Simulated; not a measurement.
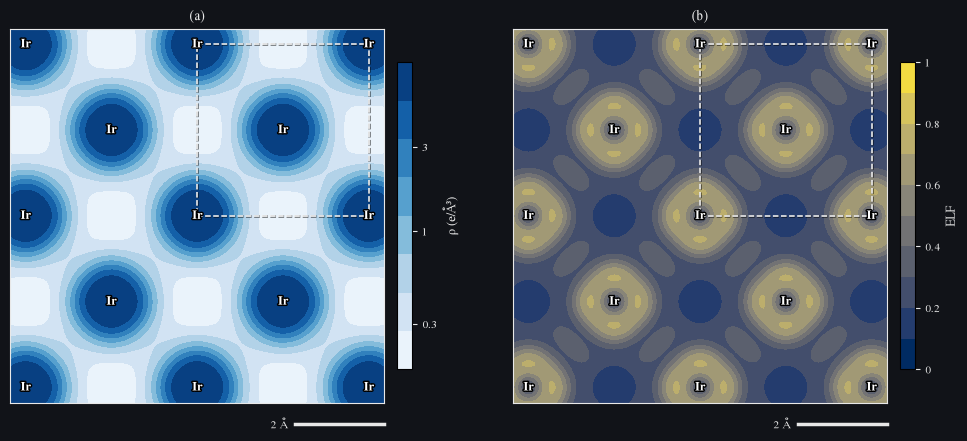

Figure 1: Ir. (a) valence charge density (pseudo); (b) ELF on the (010) plane of the conventional cell.

Space group Fm-3m; a cell that goes back to a database of computed crystals (as listed there, or changed since), not necessarily the ambient phase; computed without spin polarisation.

Level of theory: DFT r2SCAN, scalar-relativistic, plane waves, PAW.

Core electrons are frozen (PAW), and the valence fields are smoothed inside the atomic spheres.

```
Ir
1.0
     3.84418    0.00000    0.00000
     0.00000    3.84418    0.00000
     0.00000    0.00000    3.84418
Ir
4
Direct
  0.00000 0.00000 0.00000
  0.50000 0.50000 0.00000
  0.50000 0.00000 0.50000
  0.00000 0.50000 0.50000
```

**Read the bonding off the picture.**

The plane passes through Ir nuclei. Ir–Ir (2.72 Å): ρ is about 0.44 e/Å³ halfway; the ELF is about 0.35 at the midpoint (no shared electron pair shows on this line). Between the atoms the lowest density in this plane is 0.17 e/Å³. The features right at Ir lie inside the PAW spheres, where the map follows smoothed inner orbitals and isn't to be read closely.

**Does the calculation make it a metal, or give it a gap?**

It is gapless in this calculation (a metal or semimetal).

Time and hardware: a run of the r2SCAN cell relaxation behind this took 39 s of wall time on one thread of Intel Xeon Platinum 8259CL (Skylake/Cascade Lake), with a peak memory of 0.43 GiB. Command: `dft run input.yaml --threads 1 --pin off --max-ram 2560MiB --backend cpu --events-out ev --progress --plain --runs-dir out`. The host was shared, and the program was a development build.
